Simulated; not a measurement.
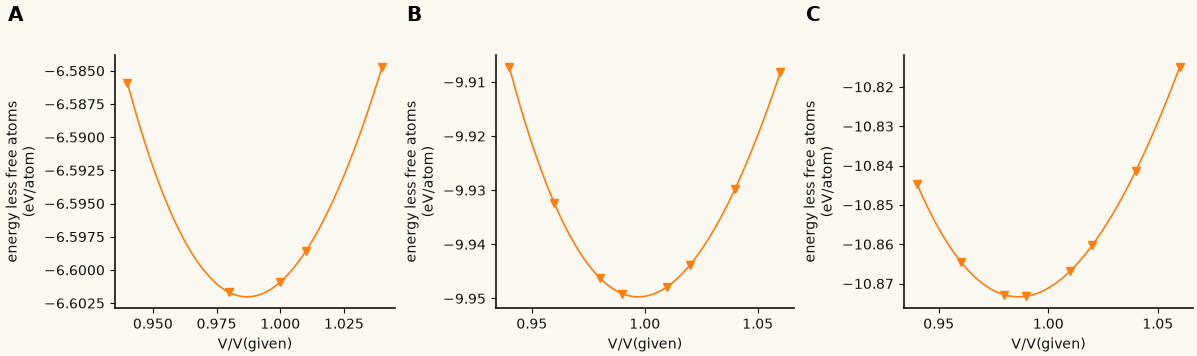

Each panel shows the energy less free atoms against V/V(given) for one of these solids: LaSe, Fm-3m (No. 225), 27.7 Å³/atom; NbRh, P4/mmm (No. 123), 15.4 Å³/atom; TaN, P-6m2 (No. 187), 10.8 Å³/atom.

Computed with an electronic-structure code: periodic Kohn-Sham DFT of a crystal at fixed atoms, scaled to the stated factor times the given cell; pressure positive in compression, energy less spherical unpolarised free atoms. Level: PBEsol.

Q: Match the panels to the solids.

A: A is LaSe (energy less free atoms from −6.6017 eV/atom to −6.5847 eV/atom, V0 27.29 Å³/atom, B0 77 GPa); B is NbRh (energy less free atoms from −9.9491 eV/atom to −9.9072 eV/atom, V0 15.34 Å³/atom, B0 243 GPa); C is TaN (energy less free atoms from −10.8732 eV/atom to −10.8149 eV/atom, V0 10.63 Å³/atom, B0 360 GPa).

For LaSe, limits of the calculation: no spin-orbit coupling on heavy atoms.

For NbRh, limits of the calculation: shape and atomic fractions are frozen while scaling, which makes layered, chain and framework solids too stiff.

For TaN, limits of the calculation: no spin-orbit coupling on heavy atoms; shape and atomic fractions are frozen while scaling, which makes layered, chain and framework solids too stiff.

Timing: 21 timed runs behind this (inputs of 2 atoms) took 14 to 40 s of wall time each (median 37 s), on one thread of various Arm Neoverse and Intel Xeon processors. Launch command: `dft run input.yaml --threads 1 --pin off --max-ram 3072MiB --backend cpu --events-out ev --progress --plain --runs-dir out`. The hosts were shared, and the program was a development build.
